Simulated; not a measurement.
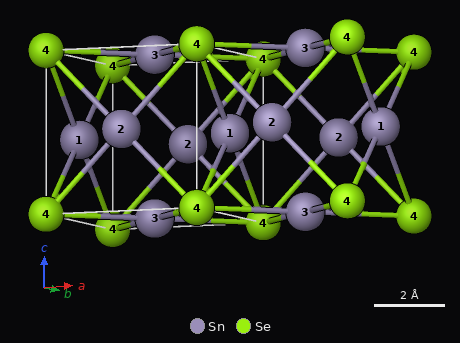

The starting point is a symmetric starting cell of Sn$_{3}$Se. The picture is a ball-and-stick view of the cell of the calculation, repeated 2 × 1 × 1 with one cell outlined, seen from a free direction.

Theory: DFT PBEsol, scalar-relativistic, plane waves, PAW. Set-up: plane-wave cutoff 420 eV; k-point mesh 10 × 10 × 10; occupations gaussian; smearing width 0.1 eV; no spin polarisation.

Now this is done to it. All lengths are scaled by −3.1 % (volume −8.9 %), the atoms keeping their fractional coordinates. No relaxation follows. The starting cell wasn't computed here and needn't be at equilibrium, so the pressure needn't be due to the change alone.

Input file:
```yaml
crystal:
  lattice:
    - [4.5967775026, 0.0, 0.0]
    - [0.0, 4.5967775026, 0.0]
    - [0.0, 0.0, 4.5967775026]
  atoms:
    - { symbol: Sn, position: [0.0, 0.5, 0.5] }
    - { symbol: Sn, position: [0.5, 0.0, 0.5] }
    - { symbol: Sn, position: [0.5, 0.5, 0.0] }
    - { symbol: Se, position: [0.0, 0.0, 0.0] }
basis:
  ecutwfc: 420
kpoints:
  mp_grid: { grid: [10, 10, 10] }
hamiltonian:
  xc: pbesol
scf:
  occupations: { method: gaussian, width: 0.1 }
output:
  forces: true
  stress: true
  eigenvalues: true
  write_density: true
  write_potential: true
  elf: true
  volumetric_format: npy
```

Command:
```bash
dft run input.yaml --threads 1 --pin off --max-ram 1331MiB --backend cpu --events-out ev --progress --plain --runs-dir out
```

**What is the effect?**

The pressure is 2.4 GPa (not all of it need come from the change, since the unchanged cell can be under pressure at this level too). All forces vanish by symmetry. Some distances before and after: Se–Sn 3.353 → 3.250 Å. The space group stays Pm-3m (No. 221).

Drawn alike, the variant:

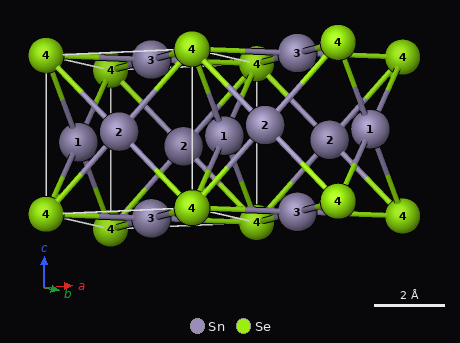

The PBEsol single point behind this (4 atoms in its input) took 40 s on one thread (processor not recorded). The program was a development build.
